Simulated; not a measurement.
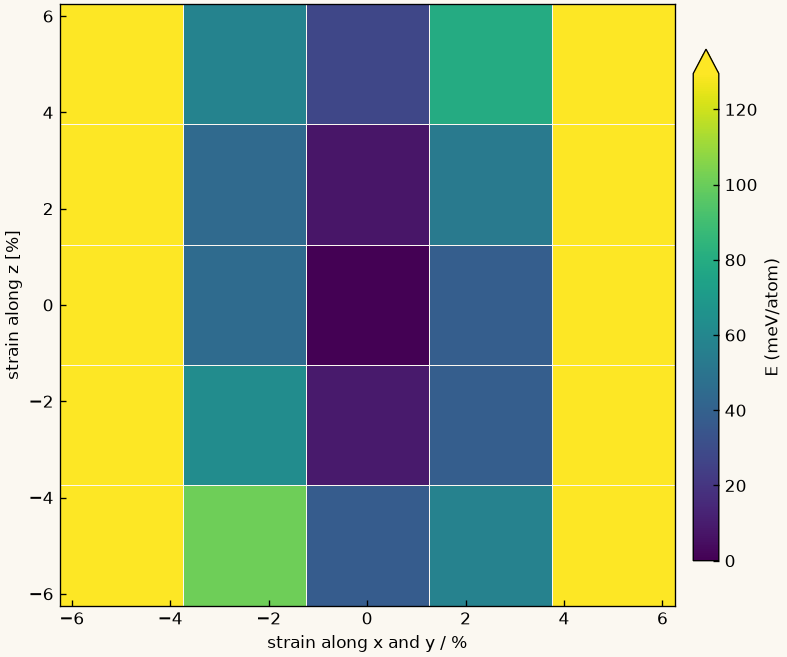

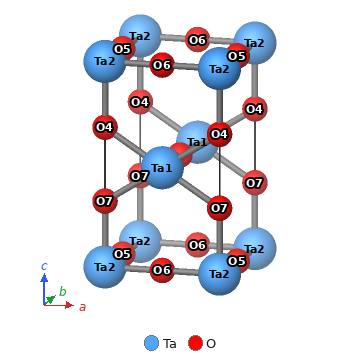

Energy landscape of Ta2O5 (Pmmm, No. 47; 7 atoms in the cell). 
- The cell is strained homogeneously, by one strain along x and y and another along z, with fractional coordinates fixed (x along [1 0 0], z along [0 0 1] of the conventional cell).
- Coordinates scanned: (1) strain along x and y; (2) strain along z.
- The grid has 5 × 5 points.
- Points are written as (first, second).
- Energies: meV/atom, counted from the lowest grid point.
- All numbers below come from DFT r2SCAN, scalar-relativistic, plane waves, PAW. Settings: cutoff 500 eV, k-mesh 8×8×4 in the order of the run's cell vectors, gaussian smearing 0.05 eV, no spin polarisation.

Drawn: one coloured cell a grid point, one colour for all values above the top of the scale. The second picture is the structure at the lowest point

> What does the map say about the system?

The lowest grid point is at (0.0 %, 0.0 %). No other kind of well shows on this grid. The highest grid point, (−5.0 %, −5.0 %), lies 272 meV/atom above the lowest. Round the minimum the valley is somewhat tilted: raising strain along x and y shifts the best value of strain along z downwards (coupling k₁₂/√(k₁₁k₂₂) about 0.2).
